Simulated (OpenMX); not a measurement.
# Energy of SiO₂ along an even scaling of the cell

System: SiO₂ (I4/mmm, 12 atoms in the cell).
Method: Kohn-Sham DFT of a periodic cell, LDA, OpenMX 2013 LDA set, no spin polarisation (OpenMX 3.8.5).

The 7 runs differ only in the geometry, by an even scaling of the cell at fixed fractional positions. The structure derives from a Materials Project entry.

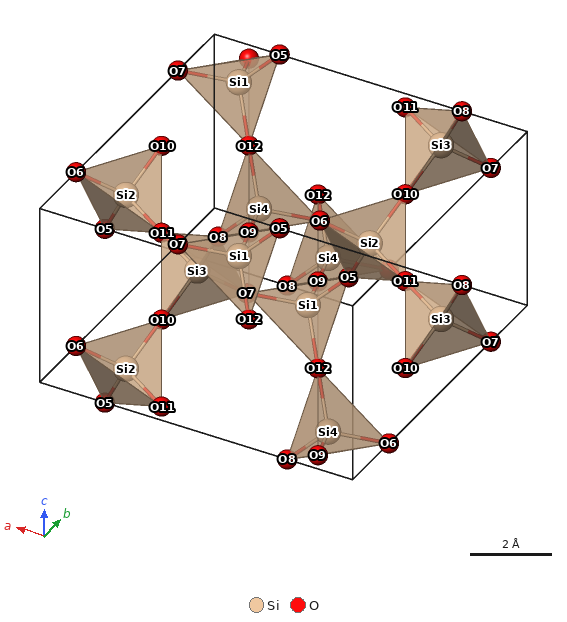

Figure 1. The structure of run 4 (polyhedral view of the cell 2 times as large as that of the calculation, set on its symmetry axes, seen at an oblique angle; polyhedra are completed across the faces of the cell; atoms are numbered from 1 in the order of the input). An atom can appear more than once, as a periodic image.

**Input of run 4**
```
System.CurrrentDirectory             ./
System.Name                          SiO2
DATA.PATH                            ./DFT_DATA13
level.of.stdout                      1
level.of.fileout                     0
Species.Number                       2
<Definition.of.Atomic.Species
  Si  Si7.0-s2p2d1           Si_CA13
  O   O6.0-s2p2d1            O_CA13
Definition.of.Atomic.Species>

Atoms.Number                         12
Atoms.SpeciesAndCoordinates.Unit     FRAC
<Atoms.SpeciesAndCoordinates
    1  Si    0.8231114200    0.8231114200    0.6462228400   2.000  2.000
    2  Si    0.1768885800    0.8231114200    0.0000000000   2.000  2.000
    3  Si    0.8231114200    0.1768885800    0.0000000000   2.000  2.000
    4  Si    0.1768885800    0.1768885800    0.3537771600   2.000  2.000
    5  O     0.0000000000    0.7914513400    0.7914513400   3.000  3.000
    6  O     0.2085486600    0.0000000000    0.2085486600   3.000  3.000
    7  O     0.7914513400    0.0000000000    0.7914513400   3.000  3.000
    8  O     0.0000000000    0.2085486600    0.2085486600   3.000  3.000
    9  O     0.0000000000    0.0000000000    0.5000000000   3.000  3.000
   10  O     0.5000000000    0.0000000000    0.0000000000   3.000  3.000
   11  O     0.0000000000    0.5000000000    0.0000000000   3.000  3.000
   12  O     0.5000000000    0.5000000000    0.5000000000   3.000  3.000
Atoms.SpeciesAndCoordinates>

Atoms.UnitVectors.Unit               Ang
<Atoms.UnitVectors
    -4.4720405200    4.4720405200    2.6117703500
     4.4720405200   -4.4720405200    2.6117703500
     4.4720405200    4.4720405200   -2.6117703500
Atoms.UnitVectors>

scf.XcType                           LDA
scf.SpinPolarization                 off
scf.ElectronicTemperature            580.226
scf.energycutoff                     400.0
scf.maxIter                          100
scf.EigenvalueSolver                 band
scf.Kgrid                            7 7 7
scf.Mixing.Type                      rmm-diisk
scf.Init.Mixing.Weight               0.05
scf.Min.Mixing.Weight                0.001
scf.Max.Mixing.Weight                0.3
scf.Mixing.History                   25
scf.Mixing.StartPulay                8
scf.criterion                        1.0e-8
scf.stress.tensor                    on
MD.Type                              nomd
Band.dispersion                      on
Band.Nkpath                          9
<Band.kpath
    8   0.000000  0.000000  0.000000    0.000000  0.000000  0.500000  G X
    8   0.000000  0.000000  0.500000   -0.500000  0.500000  0.500000  X M
   12  -0.500000  0.500000  0.500000    0.000000  0.000000  0.000000  M G
   13   0.000000  0.000000  0.000000    0.335270  0.335270 -0.335270  G Z
    9   0.335270  0.335270 -0.335270    0.250000  0.250000  0.250000  Z P
    6   0.250000  0.250000  0.250000    0.000000  0.500000  0.000000  P N
    7   0.000000  0.500000  0.000000   -0.335270  0.664730  0.335270  N Z1
    7  -0.335270  0.664730  0.335270   -0.500000  0.500000  0.500000  Z1 M
   10   0.000000  0.000000  0.500000    0.250000  0.250000  0.250000  X P
Band.kpath>
```

Command:
```bash
openmx SiO2.dat -nt 1 > SiO2.std
```

Run 5 has the same physical settings and fractional positions; its lattice vectors (Å) are:
```
  -4.501658    4.501658    2.629067
   4.501658   -4.501658    2.629067
   4.501658    4.501658   -2.629067
```

**Results, with one run withheld**

```csv
run,volume per atom (Å³),"free energy per atom, from the lowest run given (meV)",gap on the mesh (eV)
1,16.366,45.69,6.49
2,16.715,22.75,6.42
3,17.063,7.77,6.33
4,17.411,0.00,6.22
5,17.759,?,?
6,18.108,3.53,5.95
7,18.456,13.69,5.78
```

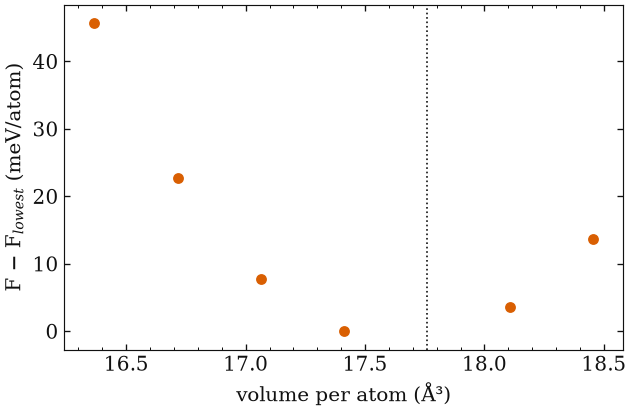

Figure 2. Free energy per atom of the runs given; the dotted line marks run 5.

Estimate the energy of run 5 from the others.

A cubic polynomial in V^(−2/3) (the Birch–Murnaghan form), fitted to the 6 runs given, misses them by at most 0.01 meV per atom. With x = V^(−2/3) − 0.14934 Å⁻², it reads F = 1.248 + 2993.2 x + 8.1141e+05 x² − 6.5923e+05 x³ (meV per atom). At run 5 it gives −1.23 meV per atom, and the run itself gives −1.21. The fit has its minimum at 17.653 Å³ per atom, where V d²F/dV² gives 143 GPa. Cell shape and fractional positions are held, so this is the stiffness under even scaling; the relaxed bulk modulus wasn't computed. The gap on the mesh goes, without turning, from 6.49 eV in run 1 to 5.78 eV in run 7; run 5 has 6.09 eV. These are gaps of this functional on this mesh, which can miss the band edges; they aren't the measured gap.

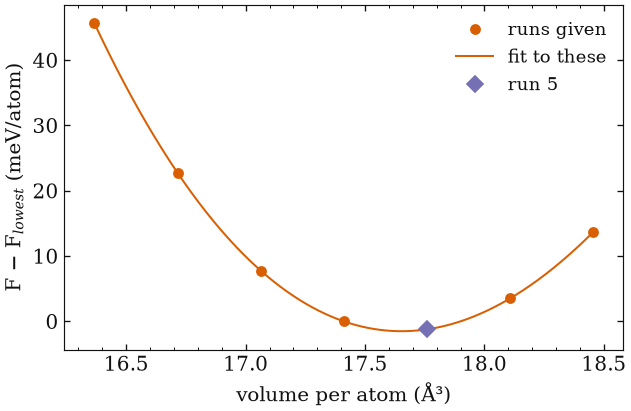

Figure 3. The fit and the withheld run.

**Some lines of the output (run 5)**
```
[...]
  Cell_Volume =   1438.146463085055 (Bohr^3)
        Total energy (Hartree) at MD = 1
   kloop=0
   kloop=1
   kloop=171
```

Notes: With a small basis of atomic orbitals these values can differ much from converged plane-wave results.

Wall time of the runs with 12 atoms in the input: LDA band structure, 5.9 min; LDA single point (6 runs), 5.2 to 7.6 min each. They ran on one thread of AMD EPYC 7R43 (Zen 3). Each time covers all that its run computed. The hosts were shared with other jobs, which can slow a run.
